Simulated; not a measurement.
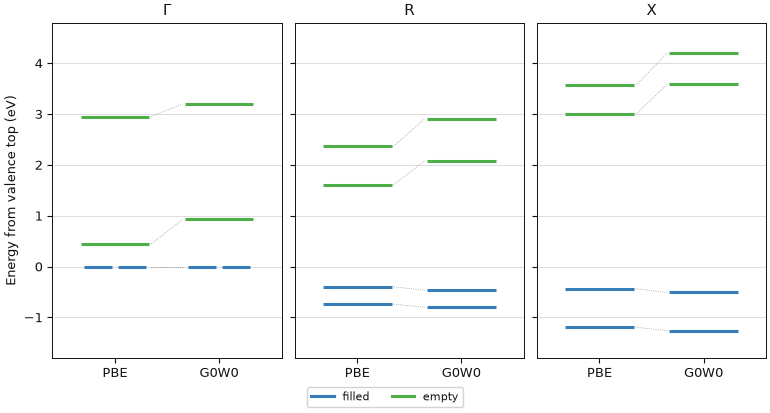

Levels at Γ, R and X in PBE and in G0W0, each set counted from its own valence top.

System: Cd2TeSe, space group P-4m2 (No. 115), 4 atoms in the cell, relaxed with r2SCAN; a = 4.496 Å, c = 6.324 Å (tetragonal axes). Starting point: PBE, built-in PAW set, no spin polarisation, no spin-orbit coupling, 4×4×2 k mesh, 420 eV cutoff, fixed occupations. Many-body step: G0W0 with empty bands 207, screening cutoff 80 eV and frequency treatment contour deformation.

**By how much does the gap open?**

Over the k points that were corrected, the smallest gap goes from 0.45 eV in PBE (direct at Γ) to 0.93 eV in G0W0 (direct at Γ), a change of +0.48 eV (+107 %).

**What are the quasiparticle weights at the band edges?**

The quasiparticle weight (renormalisation factor) lies between 0.70 and 0.74 for the top filled and first empty levels.

**Is the correction a rigid shift of the empty levels?**

Counted from the valence top, the lowest empty level moves by +0.48 eV at Γ, +0.47 eV at R and +0.59 eV at X; over the 7 points that were corrected the shifts run from +0.24 to +0.59 eV: a spread of 0.35 eV on a mean of 0.48 eV, so one scissor shift doesn't describe this level. Only two empty levels a point were corrected, so a higher one could drop under them. The top filled level also moves against the valence top, by −0.15 eV at M.

```csv
k point,PBE direct gap (eV),G0W0 direct gap (eV)
Γ,0.45,0.93
R,2.01,2.55
X,3.43,4.09
```

The k mesh is coarse (spacing up to 0.50 Å⁻¹), so the values aren't converged. The filled d shell of Cd makes such GW gaps lie low. The GW screening of so narrow a gap isn't settled on this k mesh. Spin-orbit coupling is left out, which matters for Te and Se. The cell comes from a database of computed structures, and whether it is the stable form of this composition wasn't checked. Bands, cutoffs and mesh are finite, so these values aren't at the basis limit.

Timing: the run behind this (4 atoms in its input) took 31 s of wall time on 2 threads of AMD EPYC 9R45 (Zen 5), with a peak memory of 0.89 GiB. Command: `dft run input.yaml --threads 2 --pin off --max-ram 3686MiB --backend cpu --events-out ev --progress --plain --runs-dir out`. The host was shared with other jobs. The program was a development build.
